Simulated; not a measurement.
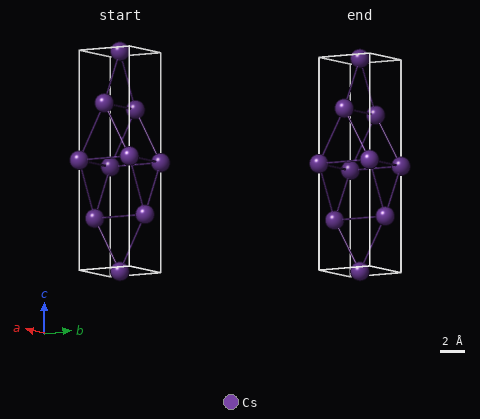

The structure of crystalline Cs (set up in I4_1/amd) before (left) and after (right) a relaxation, at one scale.

The picture is a ball-and-stick view of the conventional cell (2 times the calculation's cell), seen from a free direction. Lengths and directions refer to the drawn axes.

Method: DFT PBE, scalar-relativistic, plane waves, PAW. (plane-wave cutoff 420 eV; k-point mesh 12 × 12 × 12; occupations gaussian; smearing width 0.1 eV; no spin polarisation; cell and atoms relaxed; force threshold 0.005 eV/Å; at most 80 steps)

**Summarise the run.**

No atom moves by more than 0.005 Å relative to the cell. The drawn cell changes as follows: a = b 5.108 → 5.148 Å (+0.8 %), c 19.192 → 18.564 Å (−3.3 %); the volume changes by −1.7 %. Some distances before and after: Cs–Cs 5.435 → 5.307 Å, Cs–Cs 5.108 → 5.148 Å. The space group stays I4_1/amd (No. 141). Over 2 accepted moves (3 points after the start) the energy falls by 1.4 meV per atom. All forces vanish by symmetry, so only the cell relaxes. Pressure: −0.02 GPa at the start and 0.01 GPa at the end. The SCF was repeated once at an unchanged geometry on a basis and grid sized afresh for the cell, which shifted the energy by less than 0.05 meV per atom at most.

Time and hardware: the PBE cell relaxation behind this (2 atoms in its input) took 85 s (wall time) on one thread of Intel Xeon Platinum 8488C (Sapphire Rapids). Launch command: `dft run input.yaml --threads 1 --pin off --max-ram 2560MiB --backend cpu --events-out ev --progress --plain --runs-dir out`. The host was shared, and the program was a development build.
